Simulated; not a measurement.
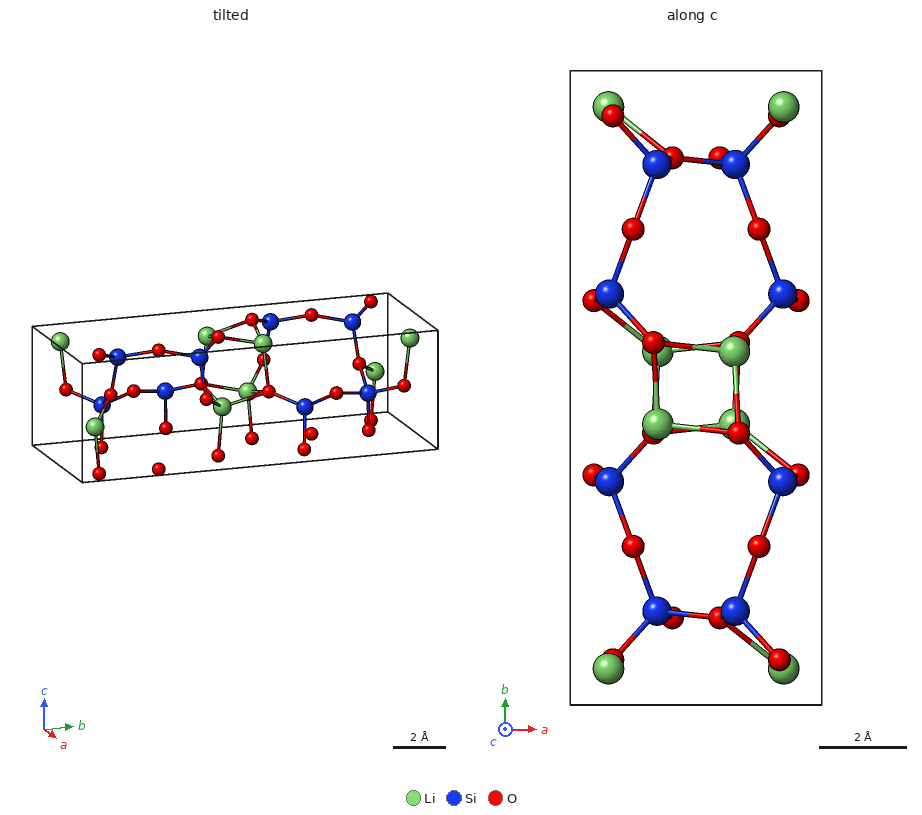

We look at a ball-and-stick model of the crystal slightly off an axis and along the c axis. The lines enclose the conventional unit cell; boundary atoms appear with their images.

Li2Si2O5, space group Ccc2 (No. 37), a = 5.805 Å, b = 14.632 Å, c = 4.779 Å, α = 90.00°, β = 90.00°, γ = 90.00°. The starting point was a structure listed in the Materials Project. Earlier steps of the study may have refined or changed the cell and positions. It was run through an electronic-structure code as a DFT input.

This one geometry was computed with an electronic-structure code (DFT, plane waves, PAW) at four levels of theory: PBE0, PBE, r2SCAN and HSE06. It was relaxed beforehand with r2SCAN.

Question: Which level gives the highest pressure at this volume, and what does that say about its equilibrium volume?

Answer: Highest: PBE (4.8 GPa), which points to the largest equilibrium volume. Lowest, with the smallest volume: PBE0 (-0.1 GPa), r2SCAN (0.0 GPa) and HSE06 (0.0 GPa). Levels within 0.5 GPa of each other can't be told apart.

Question: How does the band gap change with the level of theory?

Answer: PBE: a gap of 5.40 eV, indirect; r2SCAN: a gap of 5.95 eV, indirect; HSE06: a gap of 7.13 eV, indirect; PBE0: a gap of 7.89 eV, indirect.

Question: Collect the results in a table.

Answer:
| level | cutoff (eV) | k-mesh of the run's cell | gap (eV) | pressure (GPa) |
| --- | --- | --- | --- | --- |
| PBE0 | 420 | 4×4×4 | 7.89 | -0.1 |
| PBE | 420 | 6×6×6 | 5.40 | 4.8 |
| r2SCAN | 500 | 6×6×6 | 5.95 | 0.0 |
| HSE06 | 420 | 4×4×4 | 7.13 | 0.0 |

Gaps are taken on the k-mesh, the band path or extra points of each run.

Wall times with 18 atoms in the input: r2SCAN single point, 12 s; PBE band structure, 15 s; HSE06 single point, 2 min; PBE0 single point, 2.3 min. They ran on one NVIDIA H100 GPU, with 2 threads of AMD EPYC 7R13 (Zen 3). This isn't a like-for-like benchmark. The hosts were shared with other jobs. The program was a development build.
